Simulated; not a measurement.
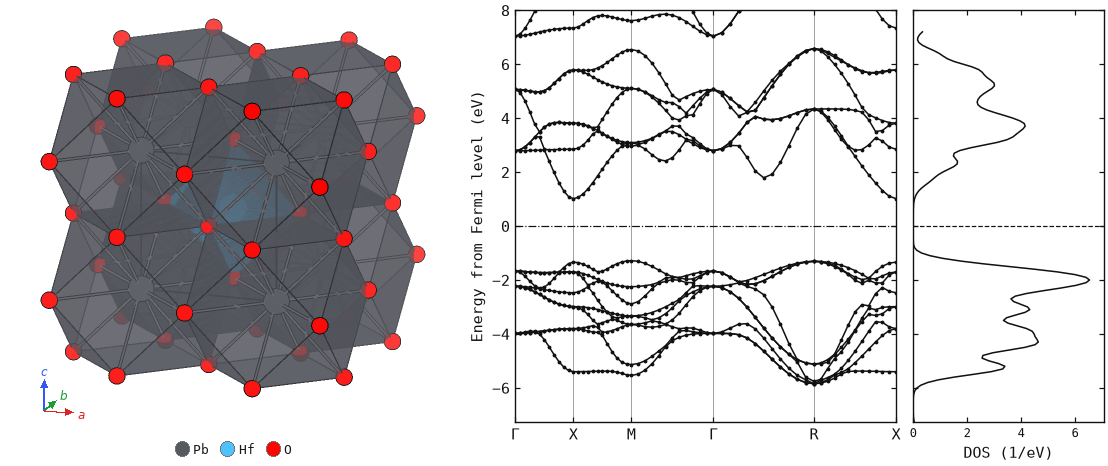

Band structure and density of states, beside the structure. Energies are counted from the Fermi level. The DOS curve is built from the levels of the k mesh with Gaussians 0.55 eV wide, which also blur the band edges; ripples of that width can come from the mesh.

Input of the run:

```yaml
crystal:
  lattice:
    - [4.155481, 0.0, 0.0]
    - [0.0, 4.155481, 0.0]
    - [0.0, 0.0, 4.155481]
  atoms:
    - { symbol: Pb, position: [0.0, 0.0, 0.0] }
    - { symbol: Hf, position: [0.5, 0.5, 0.5] }
    - { symbol: O, position: [0.5, 0.5, 0.0] }
    - { symbol: O, position: [0.5, 0.0, 0.5] }
    - { symbol: O, position: [0.0, 0.5, 0.5] }
kpoints:
  mp_grid: { grid: [7, 7, 7] }
  band_path:
    path:
      - [0.0, 0.0, 0.0]
      - [0.0, 0.5, 0.0]
      - [0.5, 0.5, 0.0]
      - [0.0, 0.0, 0.0]
      - [0.5, 0.5, 0.5]
      - [0.0, 0.5, 0.0]
    npoints: 12
scf:
  occupations: { method: fermi_dirac, width: 0.05 }
hamiltonian:
  xc: lda
  pseudopotentials: { kind: all_electron, lapw: { basis_error: 0.002 } }
output:
  forces: true
  stress: true
  eigenvalues: true
```

System: cubic perovskite-type HfPbO3, space group Pm-3m, 5 atoms in the cell.

Level of theory: LDA, all-electron LAPW, no spin polarisation, no spin-orbit coupling, 7×7×7 k mesh, Fermi-Dirac smearing of 0.05 eV.

Q: Metal, semiconductor or insulator, and what is the gap?

A: A semiconductor. The gap along this path is 2.30 eV, from the valence-band top at M to the conduction-band bottom at X; the smallest direct gap, at X, is only slightly larger at 2.35 eV. At R the top valence band lies only 0.02 eV lower.

Q: What are the direct gaps at M, Γ and X?

A: The direct gaps are 4.24 eV at M, 4.46 eV at Γ and 2.35 eV at X.

Q: How much do the top valence band and the lowest conduction band disperse along the path?

A: The top valence band spans 0.8 eV and the lowest conduction band 3.3 eV.

Spin-orbit coupling is left out, which matters for Pb and Hf. The cell is at −9 GPa in this functional. HfPbO3 is cubic only at high temperature; at room temperature it is distorted.

The LDA band structure behind this (5 atoms in its input) took 22 s (wall time) on 4 threads of Arm Neoverse V2, with a peak memory of 0.66 GiB. The command was `dft run input.yaml --threads 4 --pin off --max-ram 12288MiB --backend cpu --events-out ev --progress --plain --runs-dir out`. The host was shared, so the time is rough. The program was a development build.
